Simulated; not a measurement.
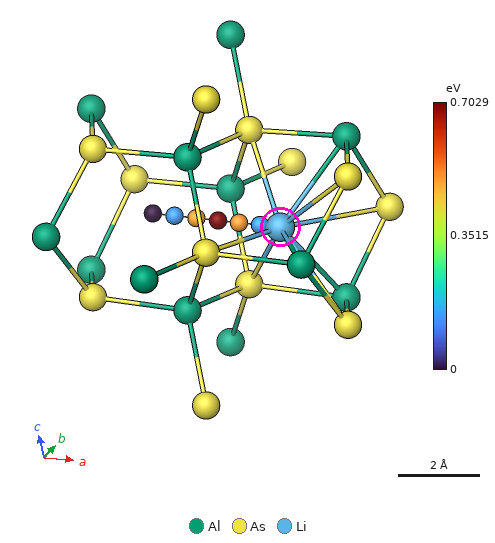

NEB run on a defect cell of composition LiAl6As6 (cell charge +1) (13 atoms in the cell). Images are numbered from 0 (start) to 6 (end). The start is drawn whole; smaller spheres mark the moving atoms (Li) in the later images, joined by lines and coloured by the energy of the image relative to the start. The picture is a ball-and-stick view of the atoms within 5.3 Å of the middle of the path, seen slightly off an axis. The moving atom is ringed, with any periodic copies. Bonds to atoms that aren't drawn are left out.

These are results of DFT PBE, scalar-relativistic, plane waves, PAW, not measurements.

The input:
```yaml
crystal:
  lattice:
    - [0.0, 0.0, -6.6411715134]
    - [0.0, -7.0003498325, 0.0]
    - [-6.0624807904, 3.5001749163, 0.0]
  atoms:
    - { symbol: Al, position: [1.0039230432, 0.3501193398, 0.3501176614] }
    - { symbol: Al, position: [1.0039084505, -5.9348e-06, 0.6498906541] }
    - { symbol: Al, position: [1.0039145408, 0.6498844446, 0.9999936759] }
    - { symbol: Al, position: [0.4963371736, 0.3324630885, 1.6991e-06] }
    - { symbol: Al, position: [0.496328735, 1.6038e-06, 0.3324598722] }
    - { symbol: Al, position: [0.4963512304, 0.6675407954, 0.6675409418] }
    - { symbol: As, position: [0.6255632835, 0.3352020831, 0.3352028357] }
    - { symbol: As, position: [0.6255574683, 3.5464e-06, 0.6647989175] }
    - { symbol: As, position: [0.6255626184, 0.664803172, 1.0000041984] }
    - { symbol: As, position: [0.1238146894, 0.3220802376, -1.6991e-06] }
    - { symbol: As, position: [0.1238055421, -1.6038e-06, 0.3220847524] }
    - { symbol: As, position: [0.1238327724, 0.6779195463, 0.6779200757] }
    - { symbol: Li, position: [0.8042164367, 3.80484e-05, 4.648e-05] }
total_charge: 1
basis:
  ecutwfc: 420
  xc_grid: 2
kpoints:
  mp_grid: { grid: [2, 3, 3], shift: [0.5, 0.0, 0.0] }
hamiltonian:
  xc: pbe
scf:
  occupations: { method: gaussian, width: 0.02 }
output:
  forces: true
neb:
  images: 5
  f_tol: 0.05
  max_iterations: 70
  order_check: false
  final_atoms:
    - { symbol: Al, position: [0.9963371736, 0.3324613894, 0.3324630885] }
    - { symbol: Al, position: [0.9963512304, -1.464e-07, 0.6675407954] }
    - { symbol: Al, position: [0.996328735, 0.6675417316, 1.0000016038] }
    - { symbol: Al, position: [0.5039084505, 0.3501034111, -5.9348e-06] }
    - { symbol: Al, position: [0.5039230432, 1.6784e-06, 0.3501193398] }
    - { symbol: Al, position: [0.5039145408, 0.6498907687, 0.6498844446] }
    - { symbol: As, position: [0.6238146894, 0.3220819367, 0.3220802376] }
    - { symbol: As, position: [0.6238327724, -5.294e-07, 0.6779195463] }
    - { symbol: As, position: [0.6238055421, 0.6779136438, 0.9999983962] }
    - { symbol: As, position: [0.1255574683, 0.3352046289, 3.5464e-06] }
    - { symbol: As, position: [0.1255632835, -7.525e-07, 0.3352020831] }
    - { symbol: As, position: [0.1255626184, 0.6647989736, 0.664803172] }
    - { symbol: Li, position: [0.3042164367, -8.4316e-06, 3.80484e-05] }
```

Launched with:
```bash
dft run input.yaml --threads 4 --pin off --max-ram 10240MiB --backend cpu --events-out ev --progress --plain --runs-dir out
```

Describe the path and its energy.

Answer. The Li atom travels furthest, 3.32 Å from end to end, along −a, on a straight line. At the highest image its nearest neighbour (As) is 2.35 Å away, against 2.63 Å at the start, and the surrounding atoms stand up to 0.10 Å off the mean of their end positions. The barrier is about 0.70 eV in both directions, with image 3 at the top; the ends have the same energy. The band converged in 3 iterations. The largest component of the band force went from 1 to 0.033 eV/Å. The climbing image converged on the top of the path. Its curvatures weren't checked.

Limits of the set-up: the periodic images lie only 6.6 Å apart, so the values are limited by the cell's size; the cell is charged, on a uniform background, and energies carry no finite-size correction.

The run took 110 s on 4 threads of Intel(R) Xeon(R) Platinum 8259CL CPU @ 2.50GHz (Skylake/Cascade Lake), on a shared host, peak memory 1.5 GiB.
